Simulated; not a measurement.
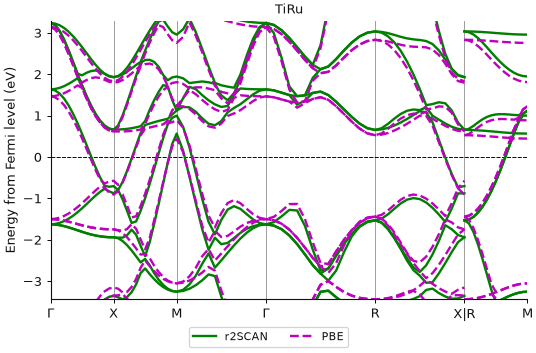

Band structures of TiRu, space group Pm-3m, 2 atoms in the cell, by two methods on the same cell. Each is counted from its own Fermi level.

> What changes from one method to the other?

Both give a metal. The 5 bands that come within 1 eV of the Fermi level differ by 0.11 eV on average and by 0.23 eV at most (between R and X).

Settings. r2SCAN: DFT r2SCAN, scalar-relativistic, plane waves, PAW, no spin polarisation, 18×18×18 k mesh, 500 eV cutoff, Gaussian smearing of 0.1 eV. PBE: DFT PBE, scalar-relativistic, plane waves, PAW, no spin polarisation, 18×18×18 k mesh, 420 eV cutoff, Gaussian smearing of 0.1 eV.

Wall times with 2 atoms in the input: PBE single point, 35 s; r2SCAN single point, 46 s. They ran on one thread of AMD EPYC (Zen 3). Each time covers all that its run computed. The hosts were shared, and the program was a development build.
